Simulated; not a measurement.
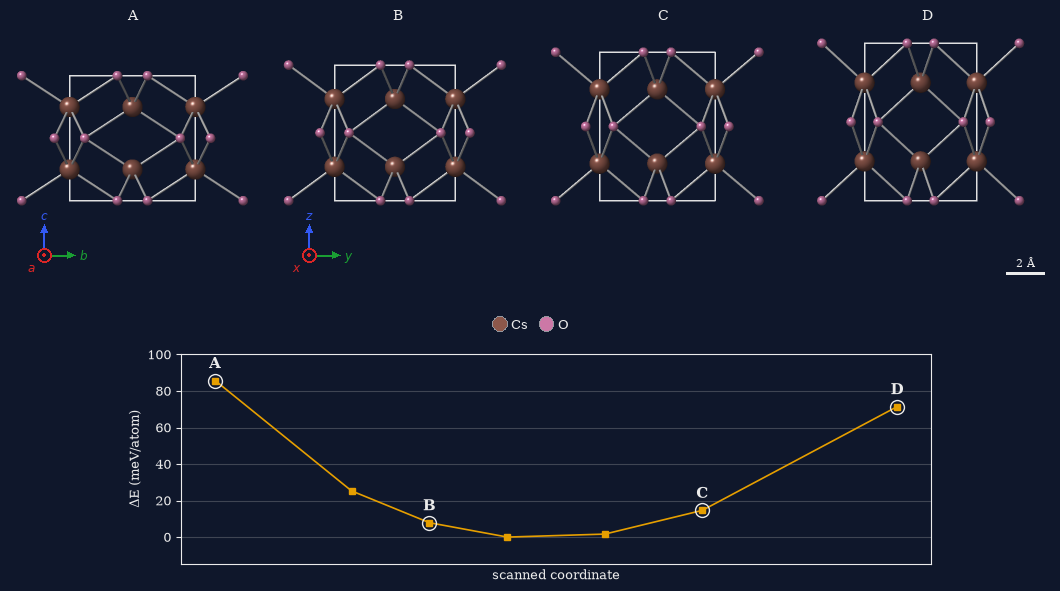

A scan of a crystal of CsO (Immm) along one coordinate. x, y and z are the Cartesian axes of the input. The picture is a ball-and-stick view of the conventional cell (2 times the calculation's cell), seen along the a axis. Lengths and directions refer to the drawn axes.

These are results of DFT PBEsol, scalar-relativistic, plane waves, PAW, not measurements. Settings: plane-wave cutoff 420 eV; k-point mesh 8 × 8 × 8; occupations gaussian; smearing width 0.05 eV; no spin polarisation. Energies (free energies at the smearing named) are counted from the cell as listed in its source, which wasn't relaxed.

> Which coordinate changes from frame to frame?

The ratio of the cell's length along z to its lengths across, counted as 1 for the reference, is changed at fixed volume (a c/a path), with the atoms kept at their fractional coordinates. In the frames the relative ratio is 0.85 (A), 0.96 (B), 1.10 (C), 1.20 (D). The lowest computed point lies at the relative ratio 1.00 (0.0 meV/atom). At the ends of the scan the energy is 85.7 meV/atom (0.85) and 71.4 meV/atom (1.20). The unrelaxed reference is under a pressure of −1.8 GPa. The distortion keeps the space group Immm. At the relative ratio 1.20 the cell of the drawing goes a 4.322 → 4.067 Å, b 6.430 → 6.051 Å, c 7.517 → 8.489 Å.

Cost: 7 of the runs behind this (PBEsol single point; inputs of 4 atoms) needed 21 to 23 s of wall time each (median 22 s), on one thread (processor not recorded). The program was a development build.
